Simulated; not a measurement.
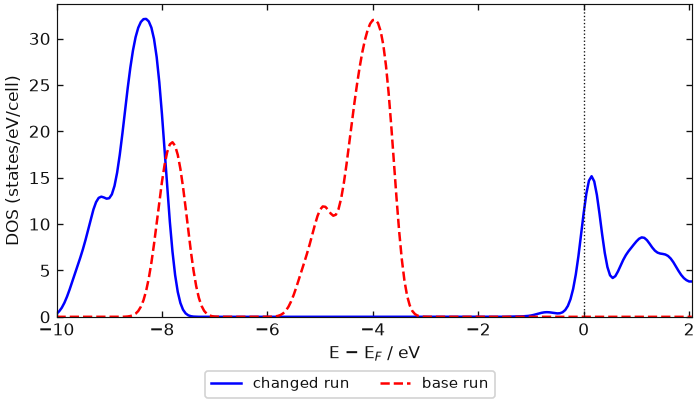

Densities of states of two runs on Cs₂NaYF₆, space group Fm-3m, 10 atoms in the cell, each from its own Fermi level, built from the levels of each run's k mesh with Gaussians 0.4 eV wide, which blur the band edges.

Base run: DFT with PBEsol, PAW plane waves, no spin polarisation, 4×4×4 k mesh, 420 eV cutoff.

The second run changes total_charge from the default to -1, basis.ecutrho_ratio from the default to 6 and kpoints.mp_grid.grid from [4, 4, 4] to [5, 5, 5].

**What do the changes do to the electronic structure?**

The base run has a gap of 6.95 eV on its mesh; the changed run has no gap on its mesh. The added electron puts the Fermi level into the conduction band. The finer mesh has more levels, so its curve is smoother.

On the base run: The atoms aren't at rest in this cell (largest force 1.2 eV/Å), so the relaxed material can differ.

Run times: of two timed runs behind this (inputs of 10 atoms), the shorter took 5.7 s of wall time and the longer 11 s, on one thread of Intel Xeon Platinum 8375C (Ice Lake). The hosts were shared with other jobs. The program was a development build.
